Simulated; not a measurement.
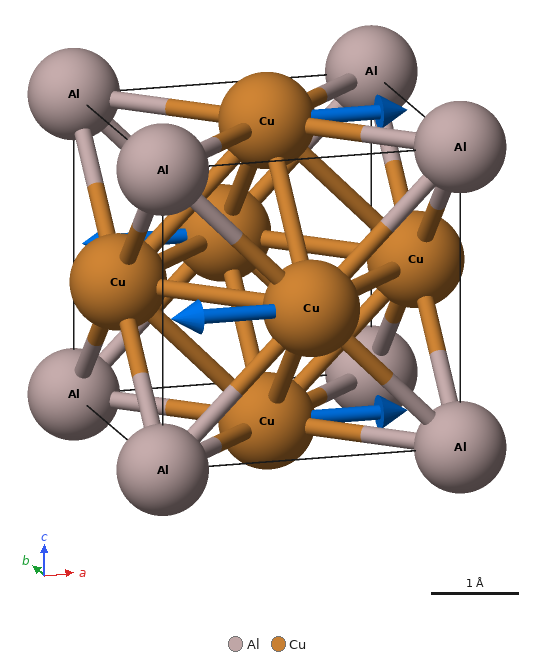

The lowest optical mode of solid AlCu3, space group Pm-3m (No. 221), at the zone centre. Displacements are drawn as blue arrows; their common scale and sign are arbitrary. Style: ball-and-stick. Shown: the cell of the calculation, slightly off an axis.

Theory: DFT LDA, scalar-relativistic, plane waves, PAW. Settings: plane-wave cutoff 420 eV; k-point mesh 12 × 12 × 12; occupations fermi dirac; smearing width 0.15 eV; no spin polarisation.

The frequencies depend somewhat on the k-mesh and the smearing.

Q: Is the structure stable against all modes at this point?

A: Yes: this softest mode has a real frequency, and so have all others here. That speaks for this wave vector alone: the rest of the zone isn't judged here. This is the T₂u mode (triply degenerate; one member of the set is drawn) at 5.05 THz, the lowest optical level, silent by symmetry (neither infrared- nor Raman-active). The Al atoms stay at rest; atoms of one kind move against one another, with no net shift of their sublattice.

Time and hardware: a run of the LDA phonon calculation behind this took 2.5 min of wall time on one thread of Intel Xeon Platinum 8488C (Sapphire Rapids), with a peak memory of 2 GiB. The host was shared, so the time is rough. The program was a development build.
